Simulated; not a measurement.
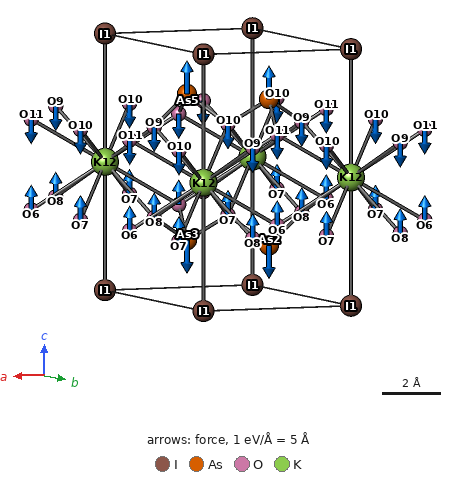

Starting geometry of crystalline KAs4IO6 (set up in P6/mmm) with the computed forces as blue arrows. The picture is a ball-and-stick view of the cell of the calculation, seen from a free direction.

The start goes back to a measured structure.

Theory: DFT, PAW plane waves, r2SCAN.

Input file:
```yaml
crystal:
  lattice:
    - [5.20783978, 0.0, 0.0]
    - [-2.60391989, 4.51011771, 0.0]
    - [0.0, 0.0, 9.04899219]
  atoms:
    - { symbol: I, position: [0.0, 0.0, 0.0] }
    - { symbol: As, position: [0.3333, 0.6667, 0.215] }
    - { symbol: As, position: [0.6666, 0.3333, 0.215] }
    - { symbol: As, position: [0.3333, 0.6667, 0.785] }
    - { symbol: As, position: [0.6667, 0.3334, 0.785] }
    - { symbol: O, position: [0.5, 0.0, 0.323] }
    - { symbol: O, position: [0.5, 0.5, 0.323] }
    - { symbol: O, position: [0.0, 0.5, 0.323] }
    - { symbol: O, position: [0.0, 0.5, 0.677] }
    - { symbol: O, position: [0.5, 0.5, 0.677] }
    - { symbol: O, position: [0.5, 0.0, 0.677] }
    - { symbol: K, position: [0.0, 0.0, 0.5] }
  symmetry: { tolerance: 0.0003 }
kpoints:
  mp_grid: { grid: [6, 6, 3], shift: [0, 0, 0] }
magnetization:
  spin_polarized: false
scf:
  occupations: { method: fermi_dirac, width: 0.1316 }
  lower_state_search: "off"
hamiltonian:
  pseudopotentials: { kind: paw }
  xc: r2scan
basis:
  ecutwfc: 500
  fft_grid_basis: typed
relax:
  max_steps: 40
  cell: { p_target: 5.0 }
output:
  forces: true
  stress: true
  eigenvalues: true
  bader: true
  populations: true
  elf: true
  write_potential: true
  volumetric_format: npy
  dos:
    e_range: [-12, 8]
    de: 0.05
    projected: { site_lists: { As: [As], I: [I], K: [K], O: [O] } }
  write_density: true
checkpoint:
  read: saved_state
```

Run as
```bash
dft run input.yaml --threads 2 --pin off --max-ram 3584MiB --backend cpu --events-out ev --progress --plain --runs-dir out
```

### What follows when this structure is relaxed?

It isn't relaxed: the largest force vector, on As atoms, is 0.24 eV/Å. The final displacements follow the starting forces only in part (cosine between the two patterns 0.84). The largest moves relative to the cell, 0.051 Å, are those of O6, O7, O8, O9, O10 and O11. O8 goes along +c. Largest moves by element: O 0.051 Å, As 0.017 Å. I and K stay in place. The volume changes by −6.6 %, with a = b 5.208 → 5.217 Å (+0.2 %), c 9.049 → 8.422 Å (−6.9 %). Among the contacts that change: I1–K12 4.524 → 4.211 Å, O10–K12 3.057 → 2.979 Å. Among the angles between lasting bonds that change: K12–O7–K12 116.8° → 122.2°. The space group stays P6/mmm (No. 191). Over 4 accepted moves (5 points after the start) the energy rises by 20.2 meV per atom. With the target pressure of 5 GPa, the enthalpy E + pV changes by −16.3 meV per atom. Largest force component: 0.24 eV/Å at the start, 0.0058 eV/Å at the end. The pressure goes from 3.55 to 5.02 GPa. At 1 point the geometry stayed and the basis and grid were re-selected for the new cell (energy shift of 0.5 meV per atom at most each time).

Timing: the run behind this (12 atoms in its input) took 2.6 min of wall time on 2 threads of AMD EPYC 7R43 (Zen 3). The host was shared with other jobs. The program was a development build.
